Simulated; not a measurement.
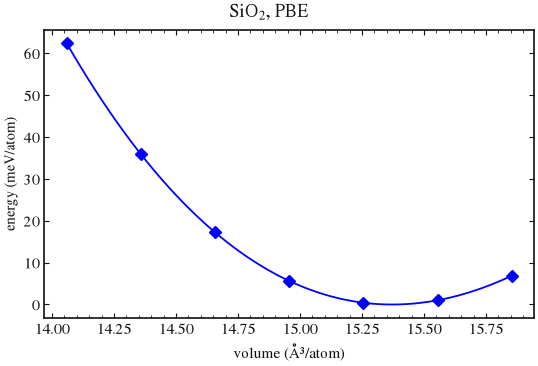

The figure shows the energy against volume for SiO₂, space group I-42d (No. 122).

Structure:
```
CELL_PARAMETERS angstrom
-2.47729 2.47729 3.65567
2.47729 -2.47729 3.65567
2.47729 2.47729 -3.65567
ATOMIC_POSITIONS crystal
Si 0.75000 0.25000 0.50000
Si 0.00000 0.00000 0.00000
O 0.87500 0.02821 0.65321
O 0.77821 0.12500 0.15321
O 0.97179 0.62500 0.84679
O 0.37500 0.22179 0.34679
```

Calculation: plane-wave DFT, no spin polarisation; energies at scaled volumes of the given cell, shape and fractions fixed, counted from the fit's minimum, third-order Birch-Murnaghan fit. Level: PBE.

- k mesh: 8×8×8
- occupations: Fermi–Dirac
- smearing width: 0.05 eV
- potentials: built-in PAW
- wave cutoff: 420 eV
- density cutoff: 1680 eV

From this curve and the settings, what does the calculation give for the pressure at the same points?

The pressure falls from 16.41 GPa at volume 14.06 Å³/atom to −4.45 GPa at 15.85 Å³/atom, and changes sign near 15.38 Å³/atom.

```tsv
volume (Å³/atom)	pressure (GPa)
14.06	16.41
14.36	12.02
14.66	8.04
14.96	4.44
15.26	1.18
15.55	-1.77
15.85	-4.45
```

Limits of the calculation: the atomic fractions, and in a volume scan the shape, are frozen while scaling, which makes layered, chain and framework solids too stiff.

Timing: the PBE equation of state behind this (6 atoms in its input) took 43 s of wall time on 2 threads of AMD EPYC 7R43 (Zen 3). The host was shared, and the program was a development build.
